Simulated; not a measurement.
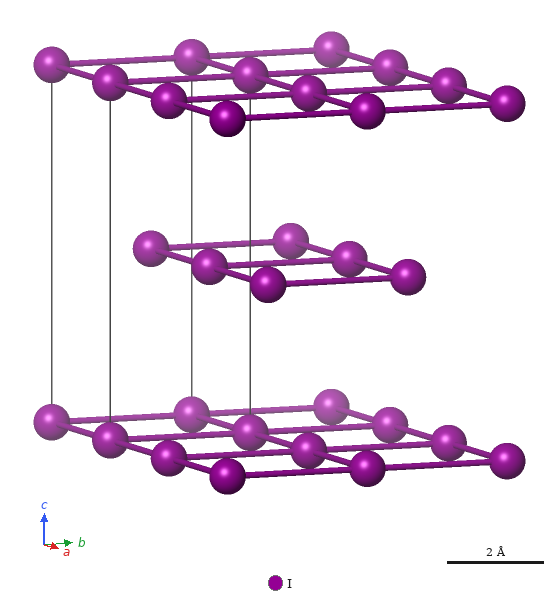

The starting point is crystalline I (set up in Fmmm). Style: ball-and-stick. Shown: the larger cell on standard axes (2 times the calculation's cell), repeated 3 × 2 × 1 with one cell outlined, slightly off an axis.

Computed with an electronic-structure code, DFT PBEsol, scalar-relativistic, plane waves, PAW. (plane-wave cutoff 420 eV; k-point mesh 14 × 14 × 14; occupations gaussian; smearing width 0.1 eV; no spin polarisation)

Now this is done to it. The volume is changed by −3.0 %. The cell's shape and the atoms are relaxed at that volume.

> Predict the response.

It costs 1.1 meV per atom. Pressure: 0.0 GPa before, 0.3 GPa after. Both are metals. The drawn cell changes as follows: a = b 3.173 → 3.164 Å (−0.3 %), c 7.536 → 7.353 Å (−2.4 %); the volume changes by −3.0 %. The atoms keep their places relative to the cell (all moves are under 0.005 Å). Some distances before and after: I–I 3.173 → 3.164 Å. The space group stays Fmmm (No. 69).

Drawn alike, the variant:

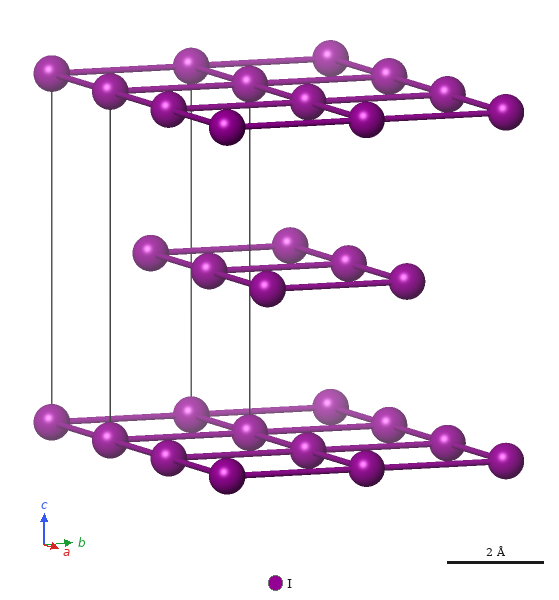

Limits of the set-up: an odd number of electrons was run without spin polarisation, which fails if the electron would localise; without a dispersion correction the spacing of layers or molecules that only dispersion holds together is unreliable.

Wall times: PBEsol fixed-volume relaxation, 43 s; PBEsol single point, 57 s. They ran on one thread of virtual AMD Turin (Zen 5). Launch command: `dft run input.yaml --threads 1 --pin off --max-ram 2560MiB --backend cpu --events-out ev --progress --plain --runs-dir out`. Each time covers all that its run computed. The hosts were shared with other jobs. The program was a development build.
